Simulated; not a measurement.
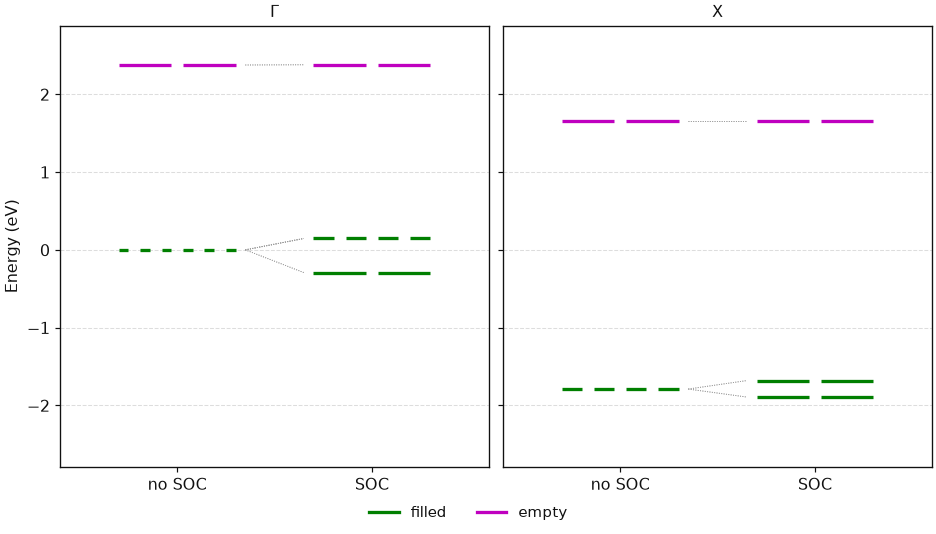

Levels at Γ and X, each bar one state with spin counted. Zero is the valence top without spin-orbit coupling, and the two sets are aligned on the mean of the six top valence states at Γ.

System: rocksalt MgSe, space group Fm-3m, 2 atoms in the primitive cell; cubic a = 5.451 Å. Run without spin-orbit coupling: LDA, built-in PAW, 8×8×8 k mesh, 420 eV cutoff, Fermi-Dirac smearing of 0.05 eV. Run with it: LDA, built-in PAW, 6×6×6 k mesh, 420 eV cutoff, Fermi-Dirac smearing of 0.05 eV. Neither carries moments.

How does spin-orbit coupling split the valence top at Γ?

The threefold valence top at Γ (six states with spin) splits into a fourfold level on top and a twofold one 0.44 eV below it, the split-off level.

What happens to the direct gaps?

The vertical gap goes from 2.38 to 2.23 eV at Γ and from 3.45 to 3.34 eV at X. A third of the splitting is 0.15 eV, which accounts for the change at Γ: the fourfold level rises by about that much.

The PAW data sets were made with another functional. LDA, GGA and most meta-GGA functionals understate gaps.

Wall-clock times with 2 atoms in the input: LDA band structure, 6.6 s on one thread of Intel Xeon at 2.3 GHz; LDA band structure with spin-orbit coupling, 12 s on 2 threads of Arm Neoverse V1. The times give a sense of scale, and aren't a controlled comparison. The hosts were shared with other jobs. The program was a development build.
